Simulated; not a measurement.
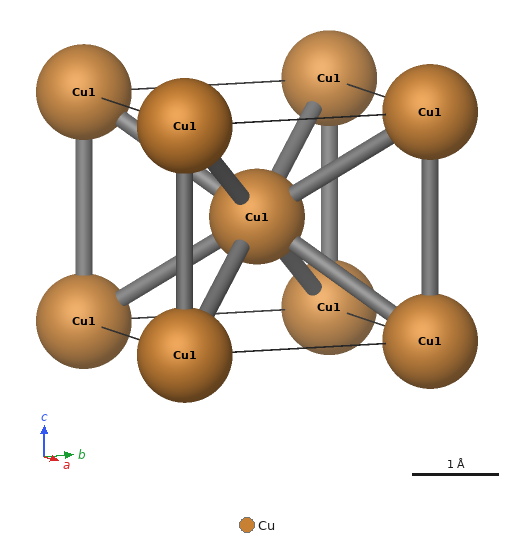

Fig. 1: The structure as given in the input (ball-and-stick view of the cell 2 times as large as that of the calculation, set on its symmetry axes, seen slightly off an axis; atoms are numbered from 1 in the order of the input). An atom can appear more than once, as a periodic image.

# Single-point calculation of Cu

- system: Cu (1 atom in the cell)
- method: DFT, PBEsol, plane waves, PAW, Ueff = -5 eV on Cu d, no spin polarisation

The structure derives from a Materials Project entry. Some settings of this run were made unusual or wrong on purpose. Figures and captions count atoms from 1; the log counts them from 0 in places.

## Input
```yaml
crystal:
  lattice:
    - [-1.5606990597, 1.5606990597, 1.3600072129]
    - [1.5606990597, -1.5606990597, 1.3600072129]
    - [1.5606990597, 1.5606990597, -1.3600072129]
  atoms:
    - { symbol: Cu, position: [0.0, 0.0, 0.0] }
basis:
  ecutwfc: 420
kpoints:
  mp_grid: { grid: [30, 30, 30] }
hamiltonian:
  xc: pbesol
  hubbard: { sites: [{ species: Cu, l: d, u_eff: -5.0 }] }
scf:
  occupations: { method: gaussian, width: 0.15 }
  max_iter: 80
output:
  forces: true
  eigenvalues: true
  stress: true
```

Command:
```bash
dft run input.yaml --threads 2 --pin off --max-ram 5120MiB --backend cpu --events-out ev --progress --plain --runs-dir out
```

## The program's output
```
Cu: projections on atomic orbitals take those of the free atom [Ne] 3s2 3p6 3d10 4s1, of charge +0.00 (hamiltonian.pseudopotentials.projection_atoms); the dataset's partial waves leave at most 2.0e-6 of an orbital's norm unspanned inside its sphere
Engine: dft, x86_64-unknown-linux-gnu
Pseudopotentials: kind: paw
Pseudopotential: Cu, paw, valence charge 19, recommended cutoff 420 eV (normal), Cu.paw
Functional definition: PBEsol
  exchange = pbesol_x
  correlation = pbesol_c
Crystal: 1 atoms, lattice volume = 13.251 Å³
Basis set: ecut = 420 eV, 273 PW (Γ), exchange–correlation on 36×36×36 points (8 copies of the dense FFT grid, shifted against one another)
Bands: 14, of which v1, the nominal top of the filled ones, is band 10 counted from 1 (9 counted from 0)
Symmetry: 16 space group operations
Space group: I4/mmm (ITA 139), of the structure as read, at distance tolerance 2.4e-5 Å
k-points: 1992 of 27000
Non-local potential: Cu, projectors of the file, l = 0: 3, l = 1: 2, l = 2: 3, l = 3: 1
PAW form: soft (Blöchl's): semilocal exchange-correlation on the pseudo side does not see the compensation charge
PAW frozen core: Cu, regenerated for the run's functional, and the local potential with it (the file was generated under x = pbe(κ = 0.804, μ = 0.2195149727645171), c = pbe(β = 0.06672455060314922))
PAW one-centre angular grid: Cu, 590 points (default); XC on 64 Gauss nodes
Initial density: superposition of atomic densities (chi_scale 0.1, normalization cell)
Initial wavefunctions: pseudopotential atomic-orbital guess
Functional: x = pbesol(κ = 0.804, μ = 0.12345679012345678), c = pbesol(β = 0.046)
SCF iter   1: F=—  HF=-6591.283382 eV  |F-HF|=—  |Δ(HF+E_count)|=         —  Δρ=3.87e-1  dr2=1.24e1  ethr=3.10e-3  ⟨swp⟩=5.0  Hψ=134132  notcnv=0
preconditioner: auto → none  [metal: Δε(μ)=0.001 eV  Ē_g=12.698 eV  σ=0.150 eV  W_gap=0.00  n_scr=4 (ndim 8)  ℏωp=33.8 eV  f_vac=0.000  D(μ)=1.89/eV (n_scr^D=34)  sad-step TF]
SCF iter   2: F=—  HF=-6590.896032 eV  |F-HF|=—  |Δ(HF+E_count)|=   3.87e-1  Δρ=2.45e-1  dr2=3.38e0  ethr=3.10e-3  ⟨swp⟩=3.0  Hψ=88666  notcnv=0  defer=345
SCF iter   3: F=—  HF=-6589.337457 eV  |F-HF|=—  |Δ(HF+E_count)|=    1.56e0  Δρ=4.80e-2  dr2=2.65e-1  ethr=3.10e-3  ⟨swp⟩=3.0  Hψ=74601  notcnv=0  defer=748
SCF iter   4: F=—  HF=-6589.254371 eV  |F-HF|=—  |Δ(HF+E_count)|=   8.31e-2  Δρ=1.98e-2  dr2=2.04e-2  ethr=1.40e-3  ⟨swp⟩=2.2  Hψ=49020  notcnv=0  defer=646
SCF iter   5: F=—  HF=-6589.259204 eV  |F-HF|=—  |Δ(HF+E_count)|=   4.83e-3  Δρ=1.05e-2  dr2=6.82e-3  ethr=1.07e-4  ⟨swp⟩=2.0  Hψ=41577  notcnv=0  defer=619
SCF iter   6: F=—  HF=-6589.260092 eV  |F-HF|=—  |Δ(HF+E_count)|=   8.88e-4  Δρ=1.25e-3  dr2=8.08e-5  ethr=3.59e-5  ⟨swp⟩=2.0  Hψ=36556  notcnv=0  defer=619
SCF iter   7: F=—  HF=-6589.260072 eV  |F-HF|=—  |Δ(HF+E_count)|=   2.05e-5  Δρ=1.85e-4  dr2=1.91e-6  ethr=4.25e-7  ⟨swp⟩=2.2  Hψ=43312  notcnv=0  defer=616
SCF iter   8: F=-6589.260069 eV  HF=-6589.260069 eV  |F-HF|=5.98e-8  |Δ(HF+E_count)|=   2.74e-6  Δρ=2.85e-5  dr2=6.63e-8  ethr=5.26e-10  ⟨swp⟩=4.8  Hψ=120298  notcnv=0
the search or the solves at the SCF's close seem to have found levels that the self-consistency loop had missed (the run counts 1). By its estimate they hold under 1e-12 electrons; where the run keeps them, the occupations were computed again with them
SCF 1 converged in 8 iterations: F = -6589.260069 eV  dr2 = 6.63e-8
  greatest PAW one-centre occupation: 1.000 electrons in one spin orbital (limit 2), on the Cu atom at site 0 (counted from 0), in its partial waves of l = 0
```

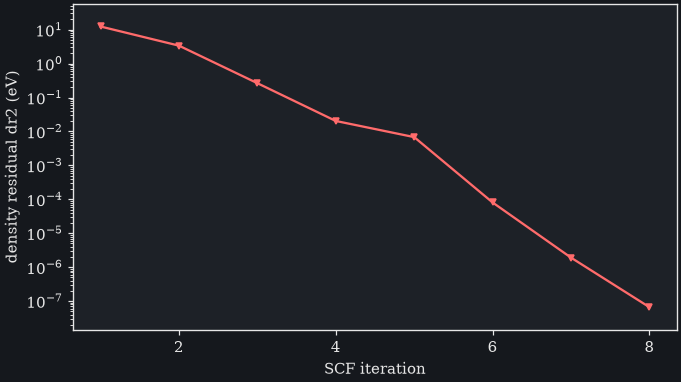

Fig. 2: Convergence of the self-consistent field: density residual dr2 against the SCF iteration. The residual falls at every step.

```
SCF converged after 8 iterations
Free energy (F): -6589.260069 eV
Harris-Foulkes:  -6589.260069 eV  (|F-HF|=5.98e-8)
Internal energy: -6589.252778 eV  (E = F + TS)
E sigma→0 (E₀):  -6589.256423 eV
Entropy (-TS):   -0.007291 eV (-7.291 meV/atom)
Fermi energy:    14.906390 eV
--- Per-component energies (eV) ---
  E_band       = -389.364915
  E_kinetic    = 296.734504
  E_local      = -4241.102572  (includes V_loc(G=0)·N_el)
  E_nonlocal   = 384.782498
  E_hartree    = 1850.378563
  E_xc         = -88.407354
  E_vxc        = -114.554926  (∫ρ·V_xc dr)
  E_hubbard    = -0.823863  (on-site DFT+U / exact-exchange correction)
  E_vhub       = 22.495849  (the Hubbard potential's part of the band-sum identity)
  E_paw        = -1620.432471  (= ΣΔE_a)
  E_vpaw       = -438.499447  (= ΣTr[D̂ρ^β])
  E_aug_tail   = 0.000274  (compensation charges beyond the density's cutoff)
  E_ewald      = -3170.588560
  E_core_change = 0.206202  (= ΣΔE_core)
  E_smearing   = -0.007291  (= −TS)
  E_closure    = 0.000000  (closes the sum)
  Σ components = -6589.260069   (vs F -6589.260069, Δ=0.00e0)
--- Forces (eV/Å), atoms counted from 1 ---
  atom   1  Cu     0.00000000     0.00000000     0.00000000
  max |Σ_I F_I| component: 9.86e-32 eV/Å
--- Stress (GPa, compression-positive) ---
      -18.153979      -0.000000      -0.000000
       -0.000000     -18.153979      -0.000000
        0.000000       0.000000     -17.523725
  P = ⅓ Tr σ = -17.9439 GPa (-179.439 kbar)
--- Band table (eV; the first three rows and the last of 1992) ---
  k-point 0: bands = ["-98.5330", "-56.0148", "-55.9793", "-55.9793", "5.6323", "12.8843", "13.3893", "13.3893", "13.7337", "14.3464", "35.9011", "35.9011", "38.9718", "39.8523"]
  k-point 1: bands = ["-98.5329", "-56.0150", "-55.9801", "-55.9793", "5.6684", "12.8868", "13.3852", "13.4008", "13.7278", "14.3438", "35.1393", "35.9440", "39.1559", "40.2364"]
  k-point 2: bands = ["-98.5326", "-56.0156", "-55.9822", "-55.9792", "5.7764", "12.8936", "13.3732", "13.4351", "13.7108", "14.3363", "33.6717", "36.0719", "39.1009", "39.5087"]
  k-point 1991: bands = ["-98.5179", "-56.0540", "-56.0361", "-56.0361", "12.0533", "12.1402", "14.4386", "14.4386", "14.5033", "20.3164", "20.3164", "25.2972", "25.5459", "25.6582"]
Occupation matrices written to [file]
```

## What the run reported

```csv
quantity,value
outcome,converged
space group (tolerance 0.01 Å),I4/mmm (139)
electrons treated,19
free energy,−6589.2601 eV
Fermi energy,14.906 eV
gap on the k-point mesh,none (metallic)
pressure,−17.94 GPa
largest force (length of the vector),under 0.001 eV/Å
hardware,"2 threads of Intel Xeon @ 2.50GHz (Skylake/Cascade Lake), 189 GiB of memory available, shared host"
wall time,59 s (CPU time 1.9 min)
peak memory,0.73 GiB
```

A setting was made wrong on purpose: an enormous or negative U (`hamiltonian.hubbard`). Such a U lies far outside the physical range. The program still converged; that alone doesn't make its numbers results for the intended system.
